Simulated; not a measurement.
SnSe2

Input

```
crystal:
  lattice:
    - [3.8665417657, 0.0, 0.0]
    - [-1.9332708829, 3.3485233939, 0.0]
    - [0.0, 0.0, 6.9123295391]
  atoms:
    - { symbol: Sn, position: [0.0, 0.0, 0.0] }
    - { symbol: Se, position: [0.3333333333, 0.6666666667, 0.2280242044] }
    - { symbol: Se, position: [0.6666666667, 0.3333333333, 0.7719757956] }
basis:
  ecutwfc: 420
kpoints:
  mp_grid: { grid: [6, 6, 4] }
hamiltonian:
  xc: hse06
scf:
  occupations: { method: gaussian, width: 0.02 }
output:
  forces: true
  stress: true
  eigenvalues: true
  write_density: true
  write_potential: true
  elf: true
  volumetric_format: npy
relax:
  adjacent_minimum: "off"
  f_tol: 0.01
  max_steps: 30
  cell: { stress_tol: 0.1, fix: [volume] }
```

Launched as:

```sh
dft run input.yaml --threads 4 --pin off --max-ram 10240MiB --backend cpu --events-out ev --progress --plain --runs-dir out
```

Below, planes, directions and counts refer to the conventional cell (a = 3.83 Å, b = 3.83 Å, c = 7.05 Å, α = 90.00°, β = 90.00°, γ = 120.00°).

The fields are those of the run's last geometry, not of the input's.

Space group P-3m1; changed on purpose from its base cell (volume × 1.03, shape and atoms relaxed).

The calculation used an electronic-structure code, DFT HSE06, scalar-relativistic, plane waves, PAW.

### Predict the valence pseudo-density and electron localisation function between the atoms.

Sn–Se (2.71 Å): the density is about 0.4 e/Å³ at the midpoint; the ELF is about 0.65 at the midpoint.

### Does the calculation make it a metal, or give it a gap?

It is gapped, with a Kohn–Sham gap of 1.5 eV on the k-point mesh (the band edges may lie off the mesh, which would make the gap smaller).

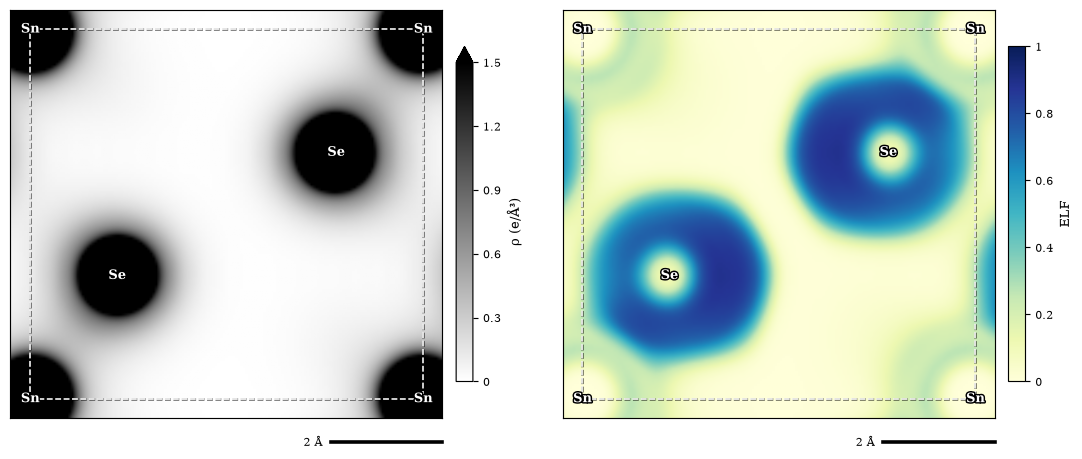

Computed valence pseudo-density and electron localisation function on the (110) plane of the conventional cell, in this order. 

Time and hardware: the HSE06 fixed-volume relaxation behind this (3 atoms in its input) needed 6.8 min on 4 threads of Intel Xeon at 2.5 GHz (Skylake/Cascade Lake), with a peak memory of 2.6 GiB. The host was shared, and the program was a development build.
